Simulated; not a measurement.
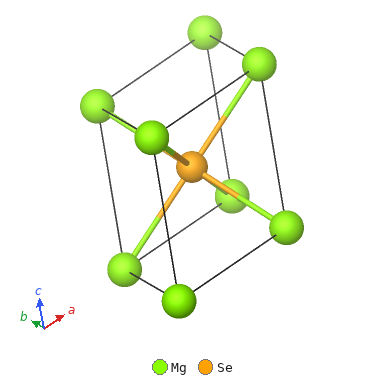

System: MgSe, space group Fm-3m (No. 225). The picture shows the cell.

Starting cell:
```yaml
crystal:
  lattice:
    - [0.00000, 2.72550, 2.72550]
    - [2.72550, 0.00000, 2.72550]
    - [2.72550, 2.72550, 0.00000]
  atoms:
    - { symbol: Mg, position: [0.00000, 0.00000, 0.00000] }
    - { symbol: Se, position: [0.50000, 0.50000, 0.50000] }
```

Computed with an electronic-structure code: all atoms of one element of a crystal moved along a line, all else fixed, by plane-wave density functional theory with PAW datasets, free energies less that of the undisturbed cell; scalar-relativistic. Level: PBEsol, no spin polarisation.

| setting | value |
| --- | --- |
| wave cutoff | 420 eV |
| k mesh | 8×8×8 |
| occupations | Gaussian |
| smearing width | 0.05 eV |
| k shift | (0, 0, 0) (mesh steps) |
| start | as given |
| moved element | Se |
| direction | (0, 0, −1) (Cartesian unit vector) |

The points at displacement −0.225, −0.075, 0.15 and 0.3 follow from computed ones by symmetry.

Predict the energy change and force along the direction (sum over moved atoms) against displacement. The displacement takes the values −0.3000, −0.2250, −0.1500, −0.0750, 0.0000, 0.0375, 0.0750, 0.1125, 0.1500, 0.1875, 0.2250, 0.2625, 0.3000 Å.

The energy rises on both sides of the starting structure, which is therefore the lowest of these points. The energy change is 0.1387 eV/cell at displacement −0.3000 Å and 0.1387 eV/cell at 0.3000 Å; the lowest computed point is at displacement 0.0000 Å (0.0000 eV/cell), in a single well. The force along the direction (sum over moved atoms) falls from 1.12 eV/Å at displacement −0.3000 Å to −1.12 eV/Å at 0.3000 Å, and changes sign near 0.000 Å. The harmonic force constant k (E = k x²/2 near the start) is 2.44 eV/Å².

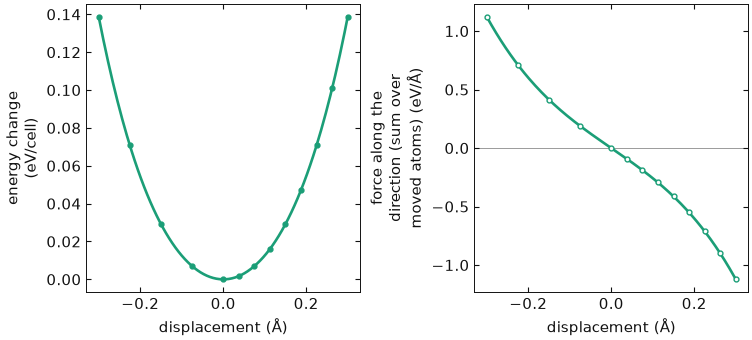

Limits of the calculation: reference crystal is not relaxed.

Run times: 9 of the runs behind this (PBEsol single point; inputs of 2 atoms) needed 1.2 to 2.7 s of wall time each (median 2.6 s), on one thread (processor not recorded). Launch command: `dft run input.yaml --threads 1 --pin off --max-ram 1228MiB --backend cpu --events-out ev --progress --plain --runs-dir out`. The program was a development build.
